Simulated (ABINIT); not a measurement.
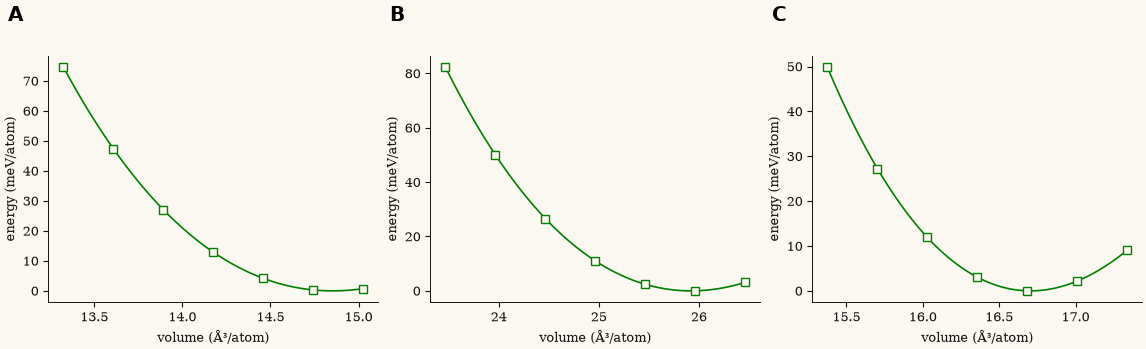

Each panel shows the energy against volume for one of these solids: La₂O₃, P-3m1 (No. 164); PbO₂, P4_2/mnm (No. 136); Te₂Mo, P6_3/mmc (No. 194).

How it was computed, with ABINIT 10.8.3: plane-wave DFT, no spin polarisation; energies at scaled volumes of the given cell, shape and fractions fixed, counted from the fit's minimum, third-order Birch-Murnaghan fit. Level: PBE.

**Which panel belongs to which solid?**

A is PbO₂ (energy from 0.31 meV/atom to 74.59 meV/atom, V0 14.85 Å³/atom, B0 122 GPa); B is Te₂Mo (energy from 0.00 meV/atom to 82.30 meV/atom, V0 25.92 Å³/atom, B0 92.8 GPa); C is La₂O₃ (energy from 0.01 meV/atom to 49.86 meV/atom, V0 16.7 Å³/atom, B0 130 GPa).

For La₂O₃, limits of the calculation: pressures at fixed basis lie under the slope of the energies; the atomic fractions, and in a volume scan the shape, are frozen while scaling, which makes layered, chain and framework solids too stiff.

For PbO₂, limits of the calculation: pressures at fixed basis lie under the slope of the energies; spin-orbit coupling left out, heavy elements; the atomic fractions, and in a volume scan the shape, are frozen while scaling, which makes layered, chain and framework solids too stiff.

For Te₂Mo, limits of the calculation: pressures at fixed basis lie under the slope of the energies; the atomic fractions, and in a volume scan the shape, are frozen while scaling, which makes layered, chain and framework solids too stiff.

Cost: 3 timed runs behind this (PBE equation of state; inputs of 5 to 6 atoms) needed 11 to 25 min of wall time each, on one thread of Arm Neoverse V1 or Arm Neoverse V2. Launch command: `abinit run.abi > log 2>&1`. The hosts were shared with other jobs, which can slow a run.
